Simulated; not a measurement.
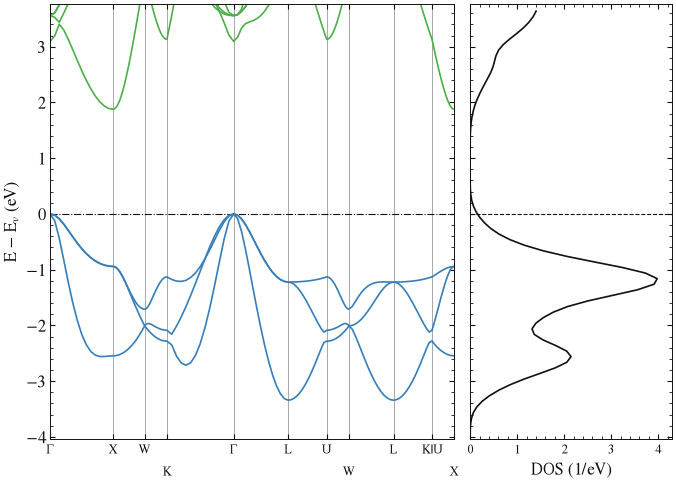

Band structure and density of states. Energies are counted from the top of the valence band. The DOS curve is built from the levels of the k mesh with Gaussians 0.55 eV wide, which also blur the band edges; ripples of that width can come from the mesh.

System: rocksalt CaSe, space group Fm-3m, 2 atoms in the primitive cell.

```
Se Ca
1.0
     0.00000    2.95600    2.95600
     2.95600    0.00000    2.95600
     2.95600    2.95600    0.00000
Se Ca
1 1
Direct
  0.50000 0.50000 0.50000
  0.00000 0.00000 0.00000
```

Computed with an electronic-structure code: LDA, built-in PAW, no spin polarisation, no spin-orbit coupling, 8×8×8 k mesh, 420 eV cutoff, Fermi-Dirac smearing of 0.05 eV.

Is there a gap? Give its size, its kind and where the band edges lie.

Answer. The bands leave a gap. The gap along this path is 1.88 eV and indirect, from the valence-band top at Γ to the conduction-band bottom at X; the smallest direct gap is 2.82 eV, at X.

What are the direct gaps at Γ, U and K?

Answer. The direct gaps are 3.10 eV at Γ, 4.26 eV at U and 4.26 eV at K.

Spin-orbit coupling is left out, which matters for Se. The PAW data sets were made with another functional. LDA, GGA and most meta-GGA functionals understate gaps. The cell is at −3 GPa in this functional.

Timing: a run of the LDA band structure behind this (2 atoms in its input) took 5.8 s of wall time on one thread of Intel Xeon at 2.3 GHz, with a peak memory of 0.38 GiB. Launch command: `dft run input.yaml --threads 1 --pin off --max-ram 3584MiB --backend cpu --events-out ev --progress --plain --runs-dir out`. The host was shared with other jobs. The program was a development build.
